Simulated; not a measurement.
Single-point calculation, with input and output: CuRhO2

CuRhO2 (R-3m, 4 atoms in the cell), computed with DFT PBE+U, scalar-relativistic, plane waves, PAW, Ueff = 4 eV on Cu d, no spin polarisation.

The structure derives from an entry of the Crystallography Open Database.

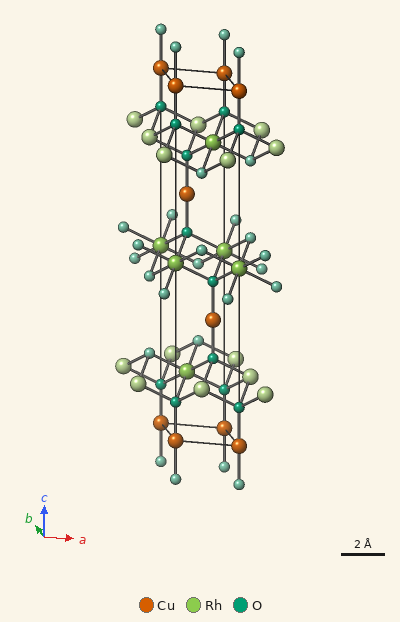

The structure as given in the input (ball-and-stick view of the cell 3 times as large as that of the calculation, set on its symmetry axes, seen slightly off an axis; neighbours outside the cell are drawn fainter). Near neighbours in the crystal (not all of them lie inside the picture): Cu has 2 O at 1.88 Å; Rh has 6 O at 2.06 Å; O has 1 Cu at 1.88 Å and 3 Rh at 2.06 Å.

## Summary

| quantity | value |
| --- | --- |
| outcome | converged |
| space group (tolerance 0.01 Å) | R-3m (166) |
| electrons treated | 48 |
| free energy | −14159.8983 eV |
| Fermi energy | 12.050 eV |
| gap on the k-point mesh | 0.79 eV |
| gap on the band path | 0.78 eV |
| hardware | 1 thread of an x86-64 CPU, shared host |
| wall time | 17 s |
| peak memory | 0.59 GiB |

## The input
```yaml
crystal:
  lattice:
    - [1.5572487818, 0.8990780034, 5.7659030172]
    - [-1.5572487818, 0.8990780034, 5.7659030172]
    - [0.0, -1.7981560068, 5.7659030172]
  atoms:
    - { symbol: Cu, position: [0.0, 0.0, 0.0] }
    - { symbol: Rh, position: [0.5, 0.5, 0.5] }
    - { symbol: O, position: [0.1086420371, 0.1086420371, 0.1086420371] }
    - { symbol: O, position: [0.8913579629, 0.8913579629, 0.8913579629] }
basis:
  ecutwfc: 420
kpoints:
  mp_grid: { grid: [12, 12, 12] }
  band_path: { path: [VBM, CBM], npoints: 2 }
hamiltonian:
  xc: pbe
  hubbard: { sites: [{ species: Cu, l: d, u_eff: 4.0 }] }
scf:
  occupations: { method: gaussian, width: 0.02 }
output:
  forces: false
  stress: false
  eigenvalues: true
checkpoint:
  read: start.run
  write: ck
  compress: false
  write_wavefunctions: false
  write_every: 100000
```

Launched with:
```bash
dft run input.yaml --threads 1 --pin off --max-ram 2560MiB --backend cpu --events-out ev --progress --plain --runs-dir out
```

## Log
```
Warning: checkpoint.read: basis.xc_grid differs: saved 2, current 1 (points along each axis for each point of the dense box; where the key is left out runs that use forces, runs that use the stress, dielectric runs by a finite field, finite-displacement phonons, runs of phonons.displacement_patterns under a GGA or a meta-GGA, phonons by method: dfpt, dielectric runs by the response, runs on support functions, runs on PAW files under a meta-GGA or a hybrid on one, runs at kind: all_electron or under a hybrid on a GGA, runs under a text's formulas of a gradient, and runs on PAW files that evaluate rPW86 or Becke's exchange or LYP's correlation can take a finer level, which can go by the root key accuracy; a number is taken as typed: the saved number, typed, holds this deck to the state's level, where the deck is accepted there); the SCF iterates at this deck's level from the saved density; a trajectory continued from that state goes on on another energy surface; basis.xc_grid: 2, typed and accepted, keeps it on the saved one
Warning: checkpoint.read: basis.fft_grid_basis: the saved state records [[1, -1, 0], [0, 1, 0], [0, -1, 1]]; without it this run's FFT boxes would lie on [[1, 0, -1], [0, 1, -1], [0, 0, 1]]; this run lays them on the saved basis, on which the saved density and orbitals are stored
Cu: projections on atomic orbitals take those of the free atom [Ne] 3s2 3p6 3d10 4s1, of charge +0.00 (hamiltonian.pseudopotentials.projection_atoms); the dataset's partial waves leave at most 2.0e-6 of an orbital's norm unspanned inside its sphere
Rh: projections on atomic orbitals take those of the free atom [Ar 3d10] 4s2 4p6 4d8 5s1, of charge +0.00 (hamiltonian.pseudopotentials.projection_atoms); the dataset's partial waves leave at most 8.9e-6 of an orbital's norm unspanned inside its sphere
O: projections on atomic orbitals take those of the free atom [He] 2s2 2p4, of charge +0.00 (hamiltonian.pseudopotentials.projection_atoms); the dataset's partial waves leave at most 1.9e-8 of an orbital's norm unspanned inside its sphere
Engine: dft, x86_64-unknown-linux-gnu
Pseudopotentials: kind: paw
Pseudopotential: Cu, paw, valence charge 19, recommended cutoff 420 eV (normal), Cu.paw
Pseudopotential: Rh, paw, valence charge 17, recommended cutoff 420 eV (normal), Rh.paw
Pseudopotential: O, paw, valence charge 6, recommended cutoff 420 eV (normal), O.paw
Functional definition: PBE
  parameter kappa = 0.804
  parameter beta = 0.06672455060314922
  exchange = pbe_x(kappa = kappa, mu = beta*pi^2/3)
  correlation = pbe_c(beta = beta)
Crystal: 4 atoms, lattice volume = 48.437 Å³
Basis set: ecut = 420 eV, 955 PW (Γ), FFT grids on a1−a2, a2, −a2+a3
Bands: 29, of which v1, the nominal top of the filled ones, is band 24 counted from 1 (23 counted from 0)
Symmetry: 12 space group operations
Space group: R-3m (ITA 166), of the structure as read, at distance tolerance 3.6e-5 Å
k-points: 189 of 1728
Non-local potential: Cu, projectors of the file, l = 0: 3, l = 1: 2, l = 2: 3, l = 3: 1
Non-local potential: Rh, projectors of the file, l = 0: 3, l = 1: 2, l = 2: 2, l = 3: 1
Non-local potential: O, projectors of the file, l = 0: 2, l = 1: 2, l = 2: 1
PAW form: soft (Blöchl's): semilocal exchange-correlation on the pseudo side does not see the compensation charge
PAW one-centre angular grid: Cu, 590 points (default); XC on 64 Gauss nodes
PAW one-centre angular grid: Rh, 590 points (default); XC on 64 Gauss nodes
PAW one-centre angular grid: O, 110 points (default); XC on 64 Gauss nodes
Initial density: read from a saved state, or passed on in memory by an earlier SCF of this step, an earlier step, the calling program or the single point that the run made first
Initial wavefunctions: pseudopotential atomic-orbital guess
Functional: x = pbe(κ = 0.804, μ = 0.2195149727645171), c = pbe(β = 0.06672455060314922)
iter 1 solved again at ethr=1.32e-7 eV; its pass at ethr=3.10e-3 eV (dr2=6.35e-5 eV) is discarded
SCF iter   1: F=—  HF=-14159.898337 eV  |F-HF|=—  |Δ(HF+E_count)|=         —  Δρ=1.11e-5  dr2=2.87e-8  ethr=1.32e-7  ⟨swp⟩=3.0  Hψ=35708  notcnv=0
eigensolver tolerance schedule: the retry pair's looser diagonalisation over-reported the residual by 2214.01 of it (diagonalisation noise at 0.10 of the residual, at the tolerance the schedule requests for it); recorded, not acted on — ethr = c·dr2/N_el stays at c = 1.0e-1
preconditioner: auto → none  [insulator: Δε(μ)=0.793 eV  Ē_g=10.234 eV  σ=0.020 eV  W_gap=1.00  n_scr=16 (ndim 8)  ℏωp=30.2 eV  f_vac=0.040  D(μ)=0.00/eV (n_scr^D=0)  ε∞_Penn≈9.7]
SCF iter   2: F=-14159.898337 eV  HF=-14159.898337 eV  |F-HF|=6.01e-8  |Δ(HF+E_count)|=   4.67e-9  Δρ=1.20e-5  dr2=5.96e-8  ethr=5.97e-11  ⟨swp⟩=4.2  Hψ=17535  notcnv=0
SCF 1 converged in 2 iterations: F = -14159.898337 eV  dr2 = 5.96e-8
  greatest PAW one-centre occupation: 1.000 electrons in one spin orbital (limit 2), on the Cu atom at site 0 (counted from 0), in its partial waves of l = 0
NSCF: frozen V_eff on 32 k-points
NSCF: frozen V_eff on 32 k-points
NSCF: frozen V_eff on 32 k-points
NSCF: frozen V_eff on 20 k-points
NSCF: frozen V_eff on 8 k-points
NSCF: frozen V_eff on 32 k-points
NSCF: frozen V_eff on 2 k-points
NSCF: frozen V_eff on 20 k-points
NSCF: frozen V_eff on 18 k-points
NSCF: frozen V_eff on 25 k-points
NSCF: frozen V_eff on 14 k-points
NSCF: frozen V_eff on 32 k-points
NSCF: frozen V_eff on 2 k-points
NSCF: frozen V_eff on 14 k-points
NSCF: frozen V_eff on 4 k-points
NSCF: frozen V_eff on 17 k-points
NSCF: frozen V_eff on 12 k-points
NSCF: frozen V_eff on 3 k-points
NSCF: frozen V_eff on 2 k-points
NSCF: frozen V_eff on 3 k-points
SCF converged after 2 iterations
Free energy (F): -14159.898337 eV
Harris-Foulkes:  -14159.898337 eV  (|F-HF|=6.01e-8)
Internal energy: -14159.898337 eV  (E = F + TS)
E sigma→0 (E₀):  -14159.898337 eV
Fermi energy:    12.049625 eV
--- Per-component energies (eV) ---
  E_band       = -680.378556
  E_kinetic    = 1219.511929
  E_local      = -7601.285942  (includes V_loc(G=0)·N_el)
  E_nonlocal   = 852.172417
  E_hartree    = 3126.315358
  E_xc         = -454.323532
  E_vxc        = -576.165161  (∫ρ·V_xc dr)
  E_hubbard    = 0.485430  (on-site DFT+U / exact-exchange correction)
  E_vhub       = -18.496189  (the Hubbard potential's part of the band-sum identity)
  E_paw        = -5573.931028  (= ΣΔE_a)
  E_vpaw       = -808.765268  (= ΣTr[D̂ρ^β])
  E_aug_tail   = 0.006187  (compensation charges beyond the density's cutoff)
  E_ewald      = -5728.849157
  E_smearing   = -0.000000  (= −TS)
  E_closure    = -0.000000  (closes the sum)
  Σ components = -14159.898337   (vs F -14159.898337, Δ=0.00e0)
--- Band table (eV; the first three rows and the last of 189) ---
  k-point 0: bands = ["-99.2868", "-66.8078", "-56.7745", "-56.6489", "-56.6489", "-34.7120", "-34.7120", "-34.5799", "-8.1638", "-6.7655", "3.8558", "5.1473", "5.1473", "7.7990", "7.8677", "8.4863", "8.4863", "8.7843", "8.7843", "8.7904", "8.7904", "10.1697", "10.1697", "11.1430", "13.6049", "14.6330", "14.6330", "18.3829", "19.7940"]
  k-point 1: bands = ["-99.2868", "-66.8070", "-56.7745", "-56.6493", "-56.6490", "-34.7221", "-34.7143", "-34.5782", "-8.1037", "-6.7916", "3.9464", "5.0959", "5.2092", "7.7520", "7.9515", "8.4085", "8.4430", "8.5788", "8.5887", "8.7936", "8.8518", "10.3280", "10.4006", "11.1635", "13.7198", "14.4314", "14.5785", "18.6688", "19.9391"]
  k-point 2: bands = ["-99.2866", "-66.8048", "-56.7744", "-56.6506", "-56.6493", "-34.7497", "-34.7205", "-34.5737", "-7.9369", "-6.8617", "4.2000", "5.0086", "5.3771", "7.2553", "8.0131", "8.0416", "8.3016", "8.6232", "8.6257", "8.8709", "8.9045", "10.5435", "10.8114", "11.2243", "13.8349", "14.1601", "14.4461", "19.3236", "20.3614"]
  k-point 188: bands = ["-99.2868", "-66.8073", "-56.7745", "-56.6489", "-56.6489", "-34.7119", "-34.7119", "-34.5801", "-8.0258", "-6.9602", "4.8167", "5.2556", "5.2556", "6.2080", "7.7626", "7.7626", "7.8831", "8.4951", "8.4951", "9.9040", "9.9040", "10.1354", "10.1354", "11.6428", "14.4188", "14.4188", "14.7358", "16.6484", "20.5242"]
Occupation matrices written to [file]
```

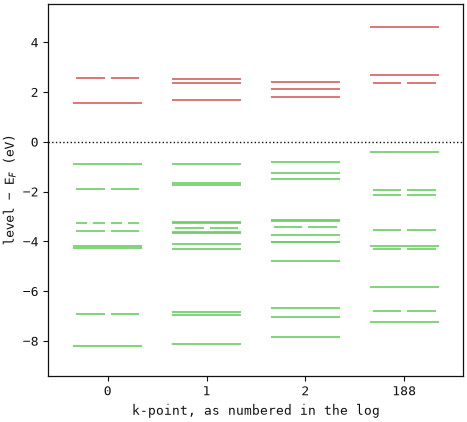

Kohn–Sham levels near the Fermi level (dotted) at the few k-points that the log prints; levels within 0.02 eV of each other stand side by side. Among these points the highest filled and lowest empty levels are 1.96 eV apart; the gap on the full mesh, 0.79 eV, has an edge at a point that isn't printed.
